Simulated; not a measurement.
# Geometry relaxation, with input and output: Si6N (part 2 of 3)

The same run, continued: Si6N (slab, 7 atoms in the cell); DFT PBEsol, scalar-relativistic, plane waves, PAW, spin-polarised; cutoff 420 eV, 9×9×1 k-mesh, Gaussian smearing of 0.05 eV, collinear spins. The structure derives from an entry of the Crystallography Open Database. The input holds or restrains some coordinates. It belongs to a series of runs on one base structure; here: N put at a top Si site.

Geometry of the input (Å; fractional positions):
```
3.8417  0.0000  0.0000
-1.9209  3.3270  0.0000
0.0000  0.0000  26.0577
Si 0.3333  0.6667  0.3262
Si 0.0000  0.0000  0.3563
Si 0.0000  0.0000  0.4466
Si 0.6667  0.3333  0.4759
Si 0.6667  0.3333  0.5685
Si 0.3333  0.6667  0.5944
N  0.3333  0.6667  0.6642
```

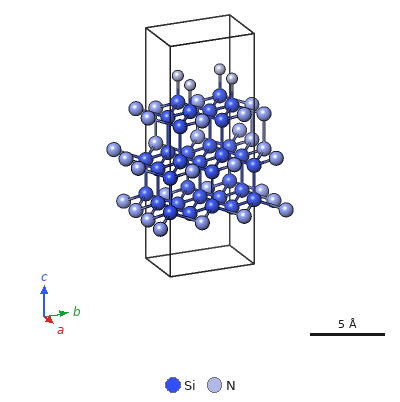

*The geometry at step 1 of the log (ball-and-stick view of the 2 × 2 repeat of the cell, with the vacuum cut short, seen slightly off an axis; neighbours outside the cell are drawn fainter).*

The program's output, continued
```
SCF iter   1: F=—  HF=-4102.641437 eV  |F-HF|=—  |Δ(HF+E_count)|=         —  Δρ=3.43e-2 (↑1.65e-2 ↓3.43e-2)  dr2=1.66e1  dr2_m=1.16e0  M=1.323 μB ∫|m|=1.703 μB  β_m=0.30  ethr=3.10e-3  p=-0.000 e·Å  D=-2.37e-10 V/Å  ΔV_dip=0.00 eV  dr2_dipole=8.26e0  V_vac-E_F(+/−)=6.44/6.44 eV  ⟨swp⟩=10.9  Hψ=4029  notcnv=0
efield: sawtooth ramp at fractional position 0.9752 (placed from the atoms, in the widest stretch of the axis that holds none; the zero of the levels goes with the place), width 0.0400; the density the first Hamiltonian is built on has a dipole p = -0.000 e·Å; the dipole correction subtracts the counter field D = -2.37e-10 V/Å, which shifts the + side's vacuum level by +0.00 eV against the − side's; the planar-averaged density in the ramp window peaks in size at 6.1e-8 e/Å³
preconditioner: auto → LDOS  [metal: Δε(μ)=0.027 eV  Ē_g=7.992 eV  σ=0.050 eV  W_gap=0.29  n_scr=14 (ndim 8)  ℏωp=10.8 eV  f_vac=0.521  D(μ)=5.99/eV (n_scr^D=14)]
spin=Collinear: LDOS preconditioning applied to the charge; magnetization (m = ρ↑ − ρ↓) channel mixes plain (no charge-response kernel on spin).
SCF iter   2: F=—  HF=-4102.788205 eV  |F-HF|=—  |Δ(HF+E_count)|=   1.47e-1  Δρ=2.95e-2 (↑1.20e-2 ↓2.95e-2)  dr2=2.40e1  dr2_m=7.46e-1  M=1.031 μB ∫|m|=1.557 μB  β_m=0.30  ethr=3.10e-3  p=-0.025 e·Å  D=-1.35e-2 V/Å  ΔV_dip=0.35 eV  dr2_dipole=1.32e1  V_vac-E_F(+/−)=6.62/6.27 eV  ⟨swp⟩=1.8  Hψ=815  notcnv=0  defer=2  κ⁻¹=1.0e0(r=1)
preconditioner: auto → none  [insulator: Δε(μ)=0.061 eV  Ē_g=7.910 eV  σ=0.050 eV  W_gap=0.61  n_scr=14 (ndim 8)  ℏωp=10.8 eV  f_vac=0.522  D(μ)=2.54/eV (n_scr^D=8)  ε∞_Penn≈2.9]
SCF iter   3: F=—  HF=-4105.217145 eV  |F-HF|=—  |Δ(HF+E_count)|=    2.43e0  Δρ=2.75e-2 (↑2.75e-2 ↓2.01e-2)  dr2=6.17e1  dr2_m=2.20e-1  M=1.397 μB ∫|m|=1.738 μB  β_m=0.30  ethr=3.10e-3  p=-0.411 e·Å  D=-2.23e-1 V/Å  ΔV_dip=5.81 eV  dr2_dipole=3.26e1  V_vac-E_F(+/−)=9.11/3.29 eV  ⟨swp⟩=4.8  Hψ=1949  notcnv=0  defer=64  κ⁻¹=9.8e-4(r=2)
SCF iter   4: F=—  HF=-4103.266576 eV  |F-HF|=—  |Δ(HF+E_count)|=    1.95e0  Δρ=2.37e-2 (↑2.37e-2 ↓1.11e-2)  dr2=3.60e1  dr2_m=1.54e-1  M=1.576 μB ∫|m|=1.682 μB  β_m=0.30  ethr=3.10e-3  p=-0.315 e·Å  D=-1.71e-1 V/Å  ΔV_dip=4.46 eV  dr2_dipole=1.70e1  V_vac-E_F(+/−)=9.12/4.66 eV  ⟨swp⟩=3.9  Hψ=1436  notcnv=0  defer=56  κ⁻¹=9.0e-4(r=3)
SCF iter   5: F=—  HF=-4102.448324 eV  |F-HF|=—  |Δ(HF+E_count)|=   8.18e-1  Δρ=8.64e-3 (↑8.64e-3 ↓7.20e-3)  dr2=8.16e0  dr2_m=3.90e-2  M=1.839 μB ∫|m|=1.957 μB  β_m=0.30  ethr=3.10e-3  p=-0.279 e·Å  D=-1.52e-1 V/Å  ΔV_dip=3.95 eV  dr2_dipole=4.68e0  V_vac-E_F(+/−)=8.56/4.61 eV  ⟨swp⟩=2.9  Hψ=926  notcnv=0  defer=67  κ⁻¹=1.0e-4(r=4)
SCF iter   6: F=—  HF=-4102.220806 eV  |F-HF|=—  |Δ(HF+E_count)|=   2.28e-1  Δρ=4.78e-3 (↑4.48e-3 ↓4.78e-3)  dr2=2.99e-1  dr2_m=5.24e-2  M=1.861 μB ∫|m|=2.043 μB  β_m=1.00  ethr=3.10e-3  p=-0.197 e·Å  D=-1.07e-1 V/Å  ΔV_dip=2.79 eV  dr2_dipole=1.22e-1  V_vac-E_F(+/−)=7.84/5.04 eV  ⟨swp⟩=2.0  Hψ=712  notcnv=0  defer=59  κ⁻¹=7.4e-5(r=5)
SCF iter   7: F=—  HF=-4102.275253 eV  |F-HF|=—  |Δ(HF+E_count)|=   5.44e-2  Δρ=2.09e-3 (↑1.99e-3 ↓2.09e-3)  dr2=3.05e-1  dr2_m=2.73e-3  M=1.807 μB ∫|m|=2.119 μB  β_m=0.30  ethr=1.03e-3  p=-0.211 e·Å  D=-1.15e-1 V/Å  ΔV_dip=2.99 eV  dr2_dipole=1.60e-1  V_vac-E_F(+/−)=7.81/4.82 eV  ⟨swp⟩=1.8  Hψ=784  notcnv=0  defer=58  κ⁻¹=3.5e-5(r=6)
SCF iter   8: F=—  HF=-4102.279978 eV  |F-HF|=—  |Δ(HF+E_count)|=   4.72e-3  Δρ=1.39e-3 (↑1.28e-3 ↓1.39e-3)  dr2=1.71e-1  dr2_m=2.08e-3  M=1.777 μB ∫|m|=2.139 μB  β_m=0.30  ethr=1.03e-3  p=-0.211 e·Å  D=-1.14e-1 V/Å  ΔV_dip=2.98 eV  dr2_dipole=9.51e-2  V_vac-E_F(+/−)=7.71/4.73 eV  ⟨swp⟩=1.0  Hψ=501  notcnv=0  defer=58  κ⁻¹=1.1e-5(r=7)
SCF iter   9: F=—  HF=-4102.278191 eV  |F-HF|=—  |Δ(HF+E_count)|=   1.79e-3  Δρ=9.12e-4 (↑9.12e-4 ↓8.72e-4)  dr2=3.85e-3  dr2_m=2.17e-3  M=1.725 μB ∫|m|=2.167 μB  β_m=0.30  ethr=5.90e-4  p=-0.196 e·Å  D=-1.06e-1 V/Å  ΔV_dip=2.77 eV  dr2_dipole=1.09e-3  V_vac-E_F(+/−)=7.51/4.74 eV  ⟨swp⟩=1.0  Hψ=536  notcnv=0  defer=60  κ⁻¹=1.6e-6(r=8)
SCF iter  10: F=—  HF=-4102.281629 eV  |F-HF|=—  |Δ(HF+E_count)|=   3.44e-3  Δρ=9.21e-4 (↑9.21e-4 ↓8.90e-4)  dr2=5.07e-3  dr2_m=2.33e-3  M=1.660 μB ∫|m|=2.208 μB  β_m=0.30  ethr=1.33e-5  p=-0.192 e·Å  D=-1.04e-1 V/Å  ΔV_dip=2.71 eV  dr2_dipole=2.72e-3  V_vac-E_F(+/−)=7.44/4.73 eV  ⟨swp⟩=2.4  Hψ=922  notcnv=0  defer=60  κ⁻¹=4.6e-7(r=8)
SCF iter  11: F=—  HF=-4102.285329 eV  |F-HF|=—  |Δ(HF+E_count)|=   3.70e-3  Δρ=9.98e-4 (↑9.98e-4 ↓9.36e-4)  dr2=3.51e-3  dr2_m=2.79e-3  M=1.589 μB ∫|m|=2.267 μB  β_m=0.30  ethr=1.33e-5  p=-0.193 e·Å  D=-1.05e-1 V/Å  ΔV_dip=2.73 eV  dr2_dipole=1.82e-3  V_vac-E_F(+/−)=7.45/4.72 eV  ⟨swp⟩=1.8  Hψ=627  notcnv=0  defer=58  κ⁻¹=7.3e-7(r=8)
SCF iter  12: F=—  HF=-4102.289676 eV  |F-HF|=—  |Δ(HF+E_count)|=   4.35e-3  Δρ=1.20e-3 (↑1.20e-3 ↓1.13e-3)  dr2=6.88e-4  dr2_m=4.10e-3  M=1.496 μB ∫|m|=2.350 μB  β_m=0.30  ethr=1.21e-5  p=-0.195 e·Å  D=-1.06e-1 V/Å  ΔV_dip=2.77 eV  dr2_dipole=1.58e-4  V_vac-E_F(+/−)=7.48/4.71 eV  ⟨swp⟩=1.6  Hψ=530  notcnv=0  defer=58  κ⁻¹=9.7e-7(r=8)
SCF iter  13: F=—  HF=-4102.297190 eV  |F-HF|=—  |Δ(HF+E_count)|=   7.51e-3  Δρ=1.62e-3 (↑1.62e-3 ↓1.36e-3)  dr2=1.12e-2  dr2_m=6.46e-3  M=1.372 μB ∫|m|=2.449 μB  β_m=0.30  ethr=2.37e-6  p=-0.194 e·Å  D=-1.06e-1 V/Å  ΔV_dip=2.75 eV  dr2_dipole=4.44e-3  V_vac-E_F(+/−)=7.44/4.69 eV  ⟨swp⟩=2.2  Hψ=828  notcnv=0  defer=58  κ⁻¹=3.7e-7(r=8)
SCF iter  14: F=—  HF=-4102.306170 eV  |F-HF|=—  |Δ(HF+E_count)|=   8.98e-3  Δρ=1.51e-3 (↑1.51e-3 ↓1.36e-3)  dr2=3.15e-3  dr2_m=6.10e-3  M=1.313 μB ∫|m|=2.515 μB  β_m=1.00  ethr=2.37e-6  p=-0.195 e·Å  D=-1.06e-1 V/Å  ΔV_dip=2.76 eV  dr2_dipole=7.50e-4  V_vac-E_F(+/−)=7.45/4.69 eV  ⟨swp⟩=2.2  Hψ=841  notcnv=0  defer=59  κ⁻¹=6.0e-6(r=8)
SCF iter  15: F=—  HF=-4102.337024 eV  |F-HF|=—  |Δ(HF+E_count)|=   3.09e-2  Δρ=1.60e-3 (↑1.60e-3 ↓1.28e-3)  dr2=2.78e-2  dr2_m=5.36e-3  M=1.076 μB ∫|m|=2.718 μB  β_m=1.20  ethr=2.37e-6  p=-0.195 e·Å  D=-1.06e-1 V/Å  ΔV_dip=2.76 eV  dr2_dipole=9.42e-3  V_vac-E_F(+/−)=7.38/4.62 eV  ⟨swp⟩=3.2  Hψ=1239  notcnv=0  defer=59
Mixer restart at iter 15: flushing history
spin-set hold released at iteration 15 (site moments' squared step at or under half its running peak, from the soft ceiling on): the magnetisation degrees of freedom join the quasi-Newton model from the next iteration; the mixer history was flushed
SCF iter  16: F=—  HF=-4102.393321 eV  |F-HF|=—  |Δ(HF+E_count)|=   5.63e-2  Δρ=1.59e-3 (↑1.18e-3 ↓1.59e-3)  dr2=5.21e-1  dr2_m=7.60e-4  M=1.020 μB ∫|m|=2.778 μB  β_m=1.20  ethr=2.37e-6  p=-0.251 e·Å  D=-1.36e-1 V/Å  ΔV_dip=3.55 eV  dr2_dipole=3.00e-1  V_vac-E_F(+/−)=7.85/4.31 eV  ⟨swp⟩=4.0  Hψ=1645  notcnv=0  defer=62  κ⁻¹=1.0e0(r=1)
density mixer auto → broyden: no gap read (density of states about μ 0.55 of a free-electron gas's, 14 screened modes)
SCF iter  17: F=—  HF=-4102.359482 eV  |F-HF|=—  |Δ(HF+E_count)|=   3.38e-2  Δρ=6.92e-4 (↑6.92e-4 ↓6.02e-4)  dr2=8.64e-3  dr2_m=5.22e-4  M=1.001 μB ∫|m|=2.818 μB  β_m=1.20  ethr=2.37e-6  p=-0.198 e·Å  D=-1.08e-1 V/Å  ΔV_dip=2.80 eV  dr2_dipole=1.77e-3  V_vac-E_F(+/−)=7.36/4.55 eV  ⟨swp⟩=3.3  Hψ=1361  notcnv=0  defer=61  κ⁻¹=2.2e-3(r=2)
SCF iter  18: F=—  HF=-4102.360416 eV  |F-HF|=—  |Δ(HF+E_count)|=   9.33e-4  Δρ=4.25e-4 (↑4.25e-4 ↓3.79e-4)  dr2=3.96e-3  dr2_m=6.20e-5  M=1.000 μB ∫|m|=2.834 μB  β_m=1.20  ethr=2.37e-6  p=-0.200 e·Å  D=-1.08e-1 V/Å  ΔV_dip=2.83 eV  dr2_dipole=3.32e-6  V_vac-E_F(+/−)=7.40/4.58 eV  ⟨swp⟩=2.2  Hψ=948  notcnv=0  defer=58  κ⁻¹=8.2e-4(r=3)
SCF iter  19: F=—  HF=-4102.359606 eV  |F-HF|=—  |Δ(HF+E_count)|=   8.10e-4  Δρ=2.43e-4 (↑2.43e-4 ↓2.25e-4)  dr2=5.88e-4  dr2_m=4.48e-5  M=1.000 μB ∫|m|=2.842 μB  β_m=1.20  ethr=2.37e-6  p=-0.198 e·Å  D=-1.08e-1 V/Å  ΔV_dip=2.81 eV  dr2_dipole=7.80e-6  V_vac-E_F(+/−)=7.38/4.57 eV  ⟨swp⟩=2.2  Hψ=831  notcnv=0  defer=58  κ⁻¹=2.1e-4(r=4)
SCF iter  20: F=—  HF=-4102.359552 eV  |F-HF|=—  |Δ(HF+E_count)|=   5.40e-5  Δρ=1.26e-4 (↑1.08e-4 ↓1.26e-4)  dr2=1.18e-4  dr2_m=2.57e-5  M=1.000 μB ∫|m|=2.833 μB  β_m=1.20  ethr=2.03e-6  p=-0.197 e·Å  D=-1.07e-1 V/Å  ΔV_dip=2.79 eV  dr2_dipole=1.53e-6  V_vac-E_F(+/−)=7.39/4.60 eV  ⟨swp⟩=2.1  Hψ=809  notcnv=0  defer=58  κ⁻¹=4.6e-5(r=5)
SCF iter  21: F=-4102.359588 eV  HF=-4102.359597 eV  |F-HF|=8.86e-6  |Δ(HF+E_count)|=   4.44e-5  Δρ=3.04e-5 (↑3.04e-5 ↓2.68e-5)  dr2=1.43e-5  dr2_m=5.30e-7  M=1.000 μB ∫|m|=2.837 μB  ethr=7.76e-8  p=-0.196 e·Å  D=-1.07e-1 V/Å  ΔV_dip=2.78 eV  dr2_dipole=7.78e-7  V_vac-E_F(+/−)=7.39/4.61 eV  ⟨swp⟩=22.1  Hψ=6552  notcnv=0
SCF 1 converged in 21 iterations: F = -4102.359588 eV  dr2 = 1.43e-5
  greatest PAW one-centre occupation: 0.850 electrons in one spin orbital (limit 2), on the N atom at site 6 (counted from 0), in its partial waves of l = 0
relax step   1: F+E_penalty+E_count = -4102.35958791 eV  Δ(F+E_penalty+E_count) = +0.000e0 eV  max|allowed force component| = 1.672e0 eV/Å  Δτ_max = 0.0000 Å  (21 SCF iters, dr2 threshold 2.25e-5 eV, accepted)
Initial density: handed on by an earlier stage of this run
Starting moments: Σ|m| = 3 μB on 1 of 7 sites; this step starts from the density that it was given
Initial wavefunctions: those handed on with the density
iter 1 solved again at ethr=4.68e-5 eV; its pass at ethr=3.10e-3 eV (dr2=1.36e-2 eV) is discarded
SCF iter   1: F=—  HF=-4102.422301 eV  |F-HF|=—  |Δ(HF+E_count)|=         —  Δρ=1.90e-3 (↑1.37e-3 ↓1.90e-3)  dr2=1.47e-2  dr2_m=4.16e-3  M=0.999 μB ∫|m|=2.831 μB  β_m=1.20  ethr=4.68e-5  p=-0.196 e·Å  D=-1.07e-1 V/Å  ΔV_dip=2.78 eV  dr2_dipole=3.65e-3  V_vac-E_F(+/−)=7.38/4.60 eV  ⟨swp⟩=1.9  Hψ=2269  notcnv=0  defer=66
efield: sawtooth ramp at fractional position 0.9752 (handed on by an earlier solve), width 0.0400; the density the first Hamiltonian is built on has a dipole p = -0.196 e·Å; the dipole correction subtracts the counter field D = -1.07e-1 V/Å, which shifts the + side's vacuum level by +2.78 eV against the − side's; the planar-averaged density in the ramp window peaks in size at 3.1e-7 e/Å³
preconditioner: auto → none  [insulator: Δε(μ)=0.154 eV  Ē_g=8.037 eV  σ=0.050 eV  W_gap=0.96  n_scr=14 (ndim 8)  ℏωp=11.0 eV  f_vac=0.529  D(μ)=0.12/eV (n_scr^D=2)  ε∞_Penn≈2.9]
SCF iter   2: F=—  HF=-4102.440081 eV  |F-HF|=—  |Δ(HF+E_count)|=   1.78e-2  Δρ=1.24e-3 (↑1.24e-3 ↓1.17e-3)  dr2=2.18e-1  dr2_m=3.69e-4  M=1.000 μB ∫|m|=2.810 μB  β_m=1.20  ethr=4.68e-5  p=-0.231 e·Å  D=-1.26e-1 V/Å  ΔV_dip=3.27 eV  dr2_dipole=1.20e-1  V_vac-E_F(+/−)=7.72/4.45 eV  ⟨swp⟩=3.3  Hψ=1030  notcnv=0  defer=66  κ⁻¹=1.0e0(r=1)
density mixer auto → broyden: gapped, with few screened modes (density of states about μ 0.55 of a free-electron gas's, 14 screened modes)
SCF iter   3: F=—  HF=-4102.425698 eV  |F-HF|=—  |Δ(HF+E_count)|=   1.44e-2  Δρ=7.29e-4 (↑7.29e-4 ↓7.02e-4)  dr2=5.38e-3  dr2_m=4.27e-5  M=1.000 μB ∫|m|=2.830 μB  β_m=1.20  ethr=4.68e-5  p=-0.198 e·Å  D=-1.07e-1 V/Å  ΔV_dip=2.80 eV  dr2_dipole=1.53e-3  V_vac-E_F(+/−)=7.41/4.61 eV  ⟨swp⟩=2.2  Hψ=817  notcnv=0  defer=69  κ⁻¹=3.9e-3(r=2)
SCF iter   4: F=—  HF=-4102.425257 eV  |F-HF|=—  |Δ(HF+E_count)|=   4.41e-4  Δρ=4.82e-4 (↑4.36e-4 ↓4.82e-4)  dr2=1.68e-3  dr2_m=7.19e-6  M=1.000 μB ∫|m|=2.830 μB  β_m=1.20  ethr=1.86e-5  p=-0.201 e·Å  D=-1.09e-1 V/Å  ΔV_dip=2.85 eV  dr2_dipole=3.82e-6  V_vac-E_F(+/−)=7.42/4.57 eV  ⟨swp⟩=1.4  Hψ=515  notcnv=0  defer=69  κ⁻¹=1.8e-3(r=3)
SCF iter   5: F=—  HF=-4102.425123 eV  |F-HF|=—  |Δ(HF+E_count)|=   1.34e-4  Δρ=2.73e-4 (↑2.32e-4 ↓2.73e-4)  dr2=7.21e-4  dr2_m=6.17e-6  M=1.000 μB ∫|m|=2.832 μB  β_m=1.20  ethr=5.79e-6  p=-0.201 e·Å  D=-1.09e-1 V/Å  ΔV_dip=2.85 eV  dr2_dipole=2.55e-6  V_vac-E_F(+/−)=7.44/4.59 eV  ⟨swp⟩=2.0  Hψ=599  notcnv=0  defer=69  κ⁻¹=6.3e-4(r=4)
SCF iter   6: F=-4102.425036 eV  HF=-4102.425058 eV  |F-HF|=2.22e-5  |Δ(HF+E_count)|=   6.50e-5  Δρ=5.31e-5 (↑5.31e-5 ↓4.60e-5)  dr2=3.24e-5  dr2_m=6.67e-7  M=1.000 μB ∫|m|=2.832 μB  ethr=3.45e-7  p=-0.201 e·Å  D=-1.09e-1 V/Å  ΔV_dip=2.85 eV  dr2_dipole=3.99e-6  V_vac-E_F(+/−)=7.43/4.58 eV  ⟨swp⟩=20.9  Hψ=6642  notcnv=0
SCF 2 converged in 6 iterations: F = -4102.425036 eV  dr2 = 3.24e-5
[... from here on the iterations of each SCF are left out, up to the last one ...]
```

Time and hardware: the PBEsol relaxation behind this (7 atoms in its input) took 2.5 min (wall time) on one thread of Intel Xeon at 2.7 GHz, with a peak memory of 0.6 GiB. Command: `dft run input.yaml --threads 1 --pin off --max-ram 2560MiB --backend cpu --events-out ev --progress --plain --runs-dir out`. The host was shared, so the time is rough. The program was a development build.
